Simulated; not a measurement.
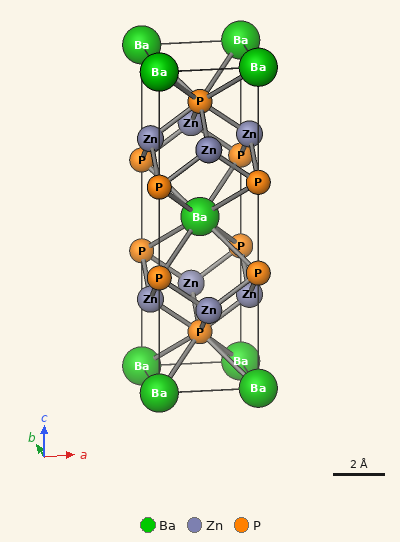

Fig. 1: The structure (ball-and-stick view of the cell 2 times as large as that of the calculation, set on its symmetry axes, seen slightly off an axis).

BaZn$_{2}$P$_{2}$: single-point calculation

BaZn$_{2}$P$_{2}$ (5 atoms in the cell), set up with DFT, r2SCAN, plane waves, PAW.

The structure derives from an entry of the Crystallography Open Database. The geometry comes from this level: r2SCAN.

Input
```yaml
crystal:
  lattice:
    - [-2.0006273496, 2.0006273496, 6.6427948566]
    - [2.0006273496, -2.0006273496, 6.6427948566]
    - [2.0006273496, 2.0006273496, -6.6427948566]
  atoms:
    - { symbol: Ba, position: [0.0, 0.0, 0.0] }
    - { symbol: Zn, position: [0.75, 0.25, 0.5] }
    - { symbol: Zn, position: [0.25, 0.75, 0.5] }
    - { symbol: P, position: [0.3585751739, 0.3585751739, 0.0] }
    - { symbol: P, position: [0.6414248261, 0.6414248261, 0.0] }
kpoints:
  mp_grid: { grid: [6, 6, 6] }
hamiltonian:
  xc: r2scan
scf:
  occupations: { method: fermi_dirac, width: 0.02 }
  n_extra_bands: 5
  max_iter: 64
output:
  forces: true
  stress: true
  eigenvalues: true
total_charge: 100
```

Launched with:
```bash
dft run input.yaml --threads 4 --pin off --max-ram 4608MiB --backend cpu --events-out ev --progress --plain --runs-dir out
```

The program's output
```
Error: inconsistent input (total_charge): 100 leaves -56.000 electrons of the 44 valence electrons — a charged cell must keep at least one electron
```

What the run reported

- outcome: refused by the program
- space group (tolerance 0.01 Å): I4/mmm (139)
- hardware: 4 CPU threads, shared host

Some settings of this run were drawn to be unusual or wrong. The program refused the input: “inconsistent input (total_charge): 100 leaves -56.000 electrons of the 44 valence electrons — a charged cell must keep at least one electron”

The run behind this (5 atoms in its input) lasted 0.21 s of wall time on 4 threads (processor not recorded). The program was a development build.
